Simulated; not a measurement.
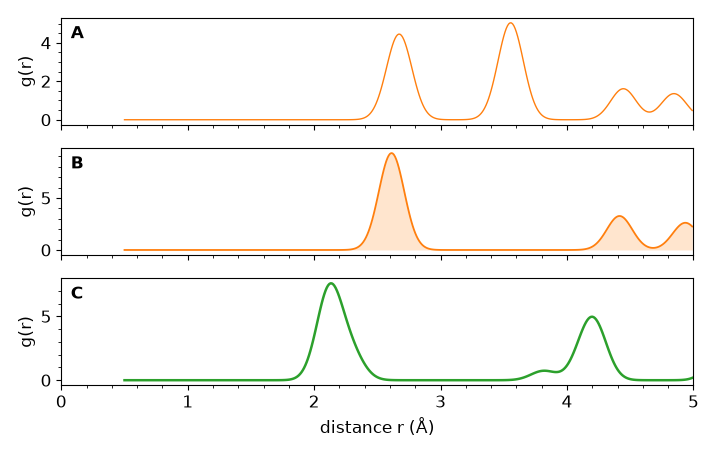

Element-resolved g(r), computed from the atomic positions of CaMg2N2, each distance broadened by a Gaussian of σ = 0.10 Å. It is based on coordinates from a relaxation with DFT PBE, scalar-relativistic, plane waves, PAW.

```xyz
5
Lattice="3.5550 0.0000 0.0000 -1.7775 3.0787 0.0000 0.0000 0.0000 6.1171" Properties=species:S:1:pos:R:3 pbc="T T T"
Ca    0.0000    0.0000    3.0585
Mg    0.0000    2.0525    5.2534
Mg    1.7775    1.0262    0.8636
N     0.0000    2.0525    1.4331
N     1.7775    1.0262    4.6839
```

Q: Assign each lettered curve to its atom pair.

A: panel A is Mg–Mg (first distance 2.68 Å); panel B is Ca–N (first distance 2.62 Å); panel C is Mg–N (first distance 2.13 Å).

Q: Tabulate the first and second shells, merging distances less than 0.12 Å apart and averaging over sites.

A:
```csv
pair,first shell (Å),neighbours in it,second shell (Å),neighbours in the second
Mg–Mg,2.68,3 Mg per Mg,3.56,6
Ca–N,2.62,6 N per Ca,4.42,6
Mg–N,2.13,3 N per Mg,2.30,1
```
